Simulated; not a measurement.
# GePb₃O₅: band-structure calculation (part 2 of 2)

Continued. System: GePb₃O₅ (Cmm2, 9 atoms in the cell). Method: DFT, PBE, plane waves, PAW, no spin polarisation; cutoff 420 eV, 6×6×6 k-mesh, Fermi–Dirac smearing of 0.02 eV. The structure derives from a Materials Project entry. The geometry comes from this level: r2scan-rvv10.

Geometry of the input (Å; fractional positions):
```
3.7148  -3.7767  0.0000
3.7148  3.7767  0.0000
0.0000  0.0000  5.4391
Ge 0.0000  0.0000  0.4828
Pb 0.5000  0.5000  0.4530
Pb 0.5000  -0.0000  0.9779
Pb 0.0000  0.5000  0.9779
O  0.8131  0.1869  0.2899
O  0.8090  0.8090  0.6724
O  0.1910  0.1910  0.6724
O  0.1869  0.8131  0.2899
O  0.5000  0.5000  0.0336
```

File rho_z.tsv
```
# z_ang	rho[e/angstrom^3]
# format = dft-planar-average/11
# lattice	3.714772000	-3.776667036	0.000000000
# lattice	3.714772000	3.776667036	0.000000000
# lattice	0.000000000	0.000000000	5.439051779
# sites	9
# site	32	0.000000000	0.000000000	2.626014190
# site	82	3.714772000	0.000000000	2.464059759
# site	82	1.857386000	-1.888333518	5.319117567
# site	82	1.857386000	1.888333518	5.319117567
# site	8	3.714772000	-2.365265480	1.576781719
# site	8	6.010163165	0.000000000	3.657095068
# site	8	1.419380835	0.000000000	3.657095068
# site	8	3.714772000	2.365265480	1.576781719
# site	8	3.714772000	0.000000000	0.182897910
0.000000	9.877026e-1
0.135976	9.136024e-1
0.271953	7.747349e-1
0.407929	6.081000e-1
0.543905	4.495323e-1
0.679881	3.298218e-1
0.815858	2.656616e-1
0.951834	2.569154e-1
1.087810	3.013978e-1
1.223787	3.892996e-1
1.359763	4.892029e-1
1.495739	5.644018e-1
1.631716	5.967691e-1
1.767692	5.902438e-1
1.903668	5.668685e-1
2.039644	5.608175e-1
2.175621	6.110178e-1
2.311597	7.474103e-1
2.447573	9.492350e-1
2.583550	1.080770e0
2.719526	9.928392e-1
2.855502	7.471528e-1
2.991478	5.336829e-1
3.127455	4.404606e-1
3.263431	4.467833e-1
3.399407	4.991109e-1
3.535384	5.461383e-1
3.671360	5.529410e-1
3.807336	5.069746e-1
3.943313	4.183534e-1
4.079289	3.182154e-1
4.215265	2.442256e-1
4.351241	2.154982e-1
4.487218	2.331875e-1
4.623194	2.973690e-1
4.759170	4.068689e-1
4.895147	5.521714e-1
5.031123	7.155284e-1
5.167099	8.684774e-1
5.303075	9.710607e-1
```

File v_z.tsv
```
# z_ang	v_es[eV]	v_tot[eV]
# format = dft-planar-average/11
# xc	pbe
# density_cutoff_ev	1680
# datasets	Ge=:simpson_from_first_knot:soft	Pb=:simpson_from_first_knot:soft	O=:simpson_from_first_knot:soft
# lattice	3.714772000	-3.776667036	0.000000000
# lattice	3.714772000	3.776667036	0.000000000
# lattice	0.000000000	0.000000000	5.439051779
# sites	9
# site	32	0.000000000	0.000000000	2.626014190
# site	82	3.714772000	0.000000000	2.464059759
# site	82	1.857386000	-1.888333518	5.319117567
# site	82	1.857386000	1.888333518	5.319117567
# site	8	3.714772000	-2.365265480	1.576781719
# site	8	6.010163165	0.000000000	3.657095068
# site	8	1.419380835	0.000000000	3.657095068
# site	8	3.714772000	2.365265480	1.576781719
# site	8	3.714772000	0.000000000	0.182897910
0.000000	-5.635515e-1	-1.256344e1
0.135976	-4.498853e-1	-1.226956e1
0.271953	2.740313e-1	-1.115898e1
0.407929	1.698698e0	-9.182841e0
0.543905	3.783369e0	-6.489667e0
0.679881	6.210323e0	-3.497192e0
0.815858	8.416676e0	-8.748233e-1
0.951834	9.276898e0	2.013358e-1
1.087810	8.771581e0	-3.165233e-1
1.223787	7.889585e0	-1.376446e0
1.359763	6.856451e0	-2.577098e0
1.495739	5.729175e0	-3.930096e0
1.631716	4.600657e0	-5.329543e0
1.767692	3.655535e0	-6.503608e0
1.903668	3.038611e0	-7.295056e0
2.039644	2.833301e0	-7.596465e0
2.175621	2.993437e0	-7.454140e0
2.311597	3.046653e0	-7.357152e0
2.447573	2.828574e0	-7.505849e0
2.583550	2.791730e0	-7.454499e0
2.719526	2.977741e0	-7.148978e0
2.855502	3.482045e0	-6.509436e0
2.991478	4.069866e0	-5.800869e0
3.127455	4.450068e0	-5.327095e0
3.263431	4.950039e0	-4.751709e0
3.399407	5.555604e0	-4.067745e0
3.535384	6.036428e0	-3.475915e0
3.671360	6.459326e0	-2.887297e0
3.807336	7.052605e0	-2.088638e0
3.943313	7.817250e0	-1.064448e0
4.079289	8.568545e0	-1.283260e-1
4.215265	9.165840e0	5.995675e-1
4.351241	8.981148e0	4.834791e-1
4.487218	7.536165e0	-1.199363e0
4.623194	5.614730e0	-3.584048e0
4.759170	3.861598e0	-5.950504e0
4.895147	2.504728e0	-7.984541e0
5.031123	1.354813e0	-9.764200e0
5.167099	4.046551e-1	-1.122468e1
5.303075	-2.386915e-1	-1.216659e1
```

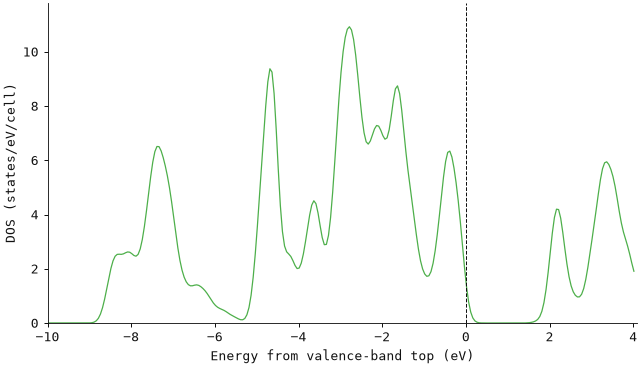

Density of states (the curve is built from the levels of the k mesh with Gaussians 0.3 eV wide, which also blur the band edges), with energies from the valence-band top. There is a gap of 1.71 eV on the k-point mesh. Small ripples come from the finite k-point mesh.

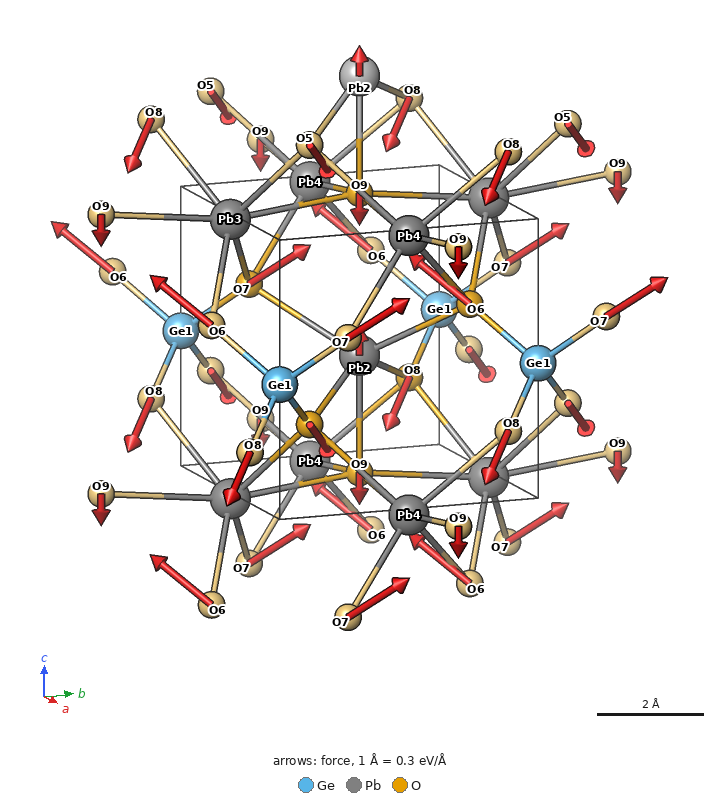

Forces on the atoms as red arrows (ball-and-stick view of the cell of the calculation, seen slightly off an axis; neighbours outside the cell are drawn fainter; atoms are numbered from 1 in the order of the input); the smallest are left out. The largest act on O6, O7 (0.47 eV/Å); O5, O8 (0.42 eV/Å); O9 (0.19 eV/Å); Pb2 (0.18 eV/Å). The geometry is not a stationary point of this energy.

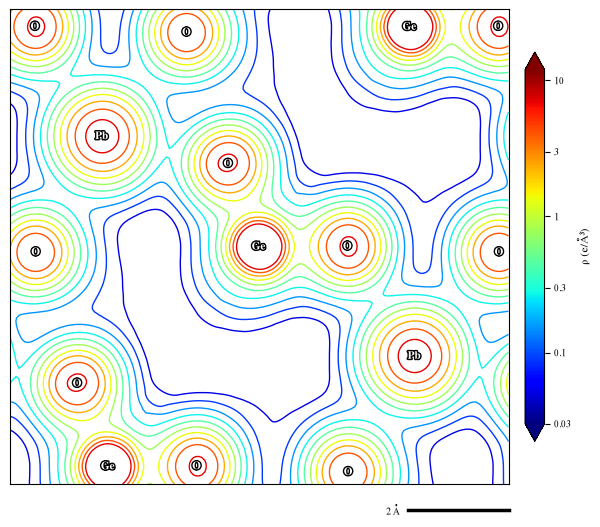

Valence charge density (pseudo) on the (111) plane of the conventional cell. Ge–O (1.76 Å): ρ at the midpoint is about 1.1 e/Å³. Pb–O (2.55 Å): the density is about 0.29 e/Å³ at the midpoint. Pb–O (2.56 Å): the density is about 0.28 e/Å³ at the midpoint. Away from the nuclei the density in this plane falls to 0.01 e/Å³ at its lowest. The fields are those of the smooth PAW valence density.

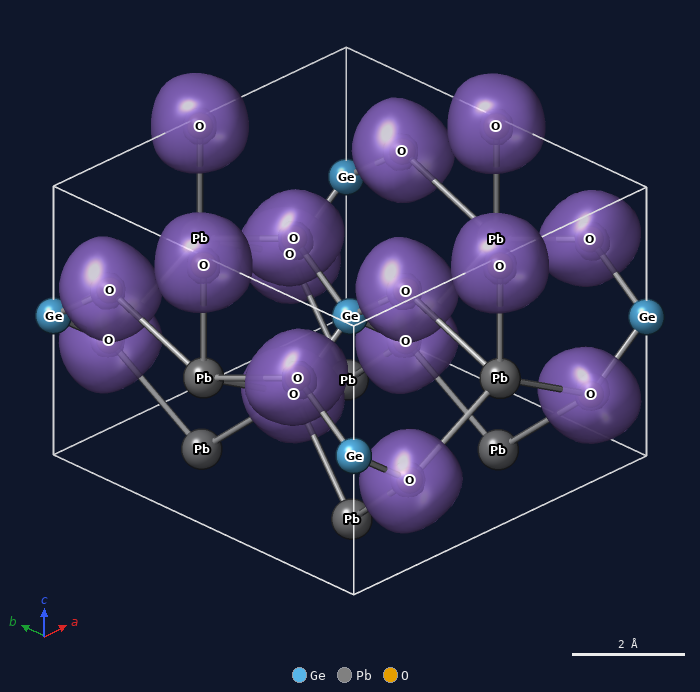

Isosurface of the ELF at 0.65 (purple), seen at an oblique angle. Core shells and regions of very low density are left out. Sticks mark near contacts. The outline is the cell set on symmetry axes. Profiles from the grid: Ge–O (1.75 Å): the ELF is about 0.55 at the midpoint. Pb–O (2.28 Å): the ELF peaks at about 0.80 in the valence shell of O, 0.6 Å from its nucleus, and drops to about 0.20 between the two atoms.

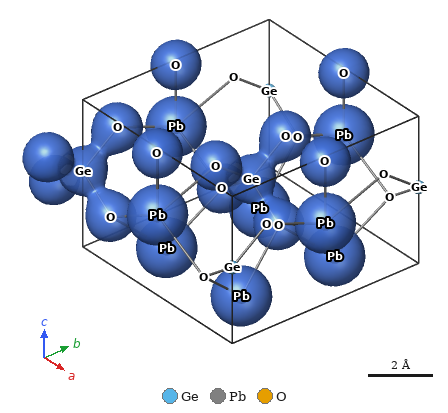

Isosurface of the valence charge density (pseudo) at 0.8 e/Å³ (blue), seen at an oblique angle. Sticks mark near contacts. The outline is the cell set on symmetry axes. At this value the density breaks into separate islands; it holds about 70 % of the electrons treated as valence (semicore included). It is pinched off along the Pb–O (2.28 Å), Pb–O (2.53 Å) and Pb–O (2.59 Å) contacts. On the grid the lowest density along these lines, outside the cores, is 1.1 e/Å³ (Ge–O, 1.75 Å), 0.49 e/Å³ (Pb–O, 2.28 Å), 0.28 e/Å³ (Pb–O, 2.53 Å) and 0.26 e/Å³ (Pb–O, 2.59 Å).

Results in brief

| quantity | value |
| --- | --- |
| outcome | converged |
| space group (tolerance 0.01 Å) | Cmm2 (35) |
| electrons treated | 86 |
| free energy | −42849.9674 eV |
| Fermi energy | 9.304 eV |
| gap on the k-point mesh | 1.71 eV |
| pressure | 5.07 GPa |
| largest force (length of the vector) | 0.470 eV/Å |
| wall time | 45 s (CPU time 2.9 min) |
| peak memory | 0.91 GiB |

Notes

Spin–orbit coupling is left out, which matters for Pb. The cell is under a pressure of 5.1 GPa at this level, so it is not at its volume of zero pressure.

Hardware: 4 threads of Intel Xeon at 2.5 GHz (Skylake/Cascade Lake). The host was shared, and the program was a development build.
